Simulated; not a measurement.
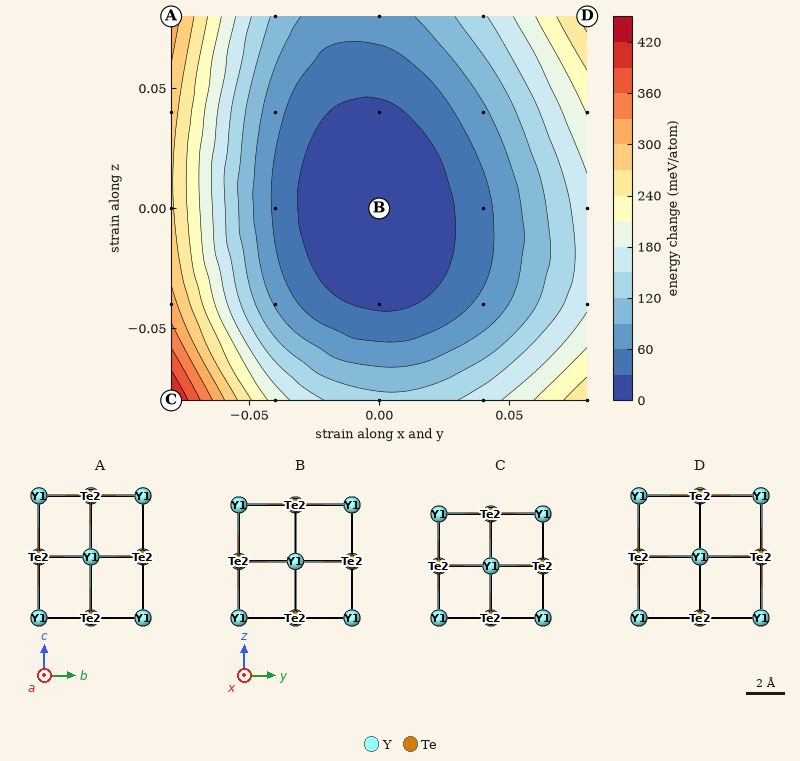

Energy scan for solid YTe (Fm-3m), in which the cell is strained equally along x and y and separately along z, with the atoms kept at their fractional coordinates. x, y and z are the Cartesian axes of the input. The map is interpolated between the computed points (dots). The lettered frames are marked on it. A ball-and-stick model of the conventional cell (4 times the calculation's cell), seen along the a axis. Lengths and directions refer to the drawn axes.

These are results of DFT PBEsol, scalar-relativistic, plane waves, PAW, not measurements. Set-up: plane-wave cutoff 420 eV; k-point mesh 14 × 14 × 14; occupations gaussian; smearing width 0.15 eV; no spin polarisation. Energies (free energies at the smearing named) are counted from the cell as listed in its source, which wasn't relaxed.

**Describe the energy landscape.**

In pairs of (strain along x and y; strain along z): the lowest computed point lies at (0.000, 0.000) (0 meV/atom), the highest at (−0.080, −0.080) (429 meV/atom).  Over the ranges scanned the energy rises more along the first axis, the in-plane strain. The pressure runs from −9.6 GPa at (0.080, 0.080) to 28.1 GPa at (−0.080, −0.080). The frames lie at A (−0.080, 0.080): 318 meV/atom, B (0.000, 0.000): 0 meV/atom, C (−0.080, −0.080): 429 meV/atom, D (0.080, 0.080): 282 meV/atom.

Time and hardware: 25 of the runs behind this (PBEsol single point; inputs of 2 atoms) took 5.9 to 38 s of wall time each (median 23 s), on one thread of Arm Neoverse N1 or Arm Neoverse V2. Launch command: `dft run input.yaml --threads 1 --pin off --max-ram 2560MiB --backend cpu --events-out ev --progress --plain --runs-dir out`. The hosts were shared with other jobs. The program was a development build.
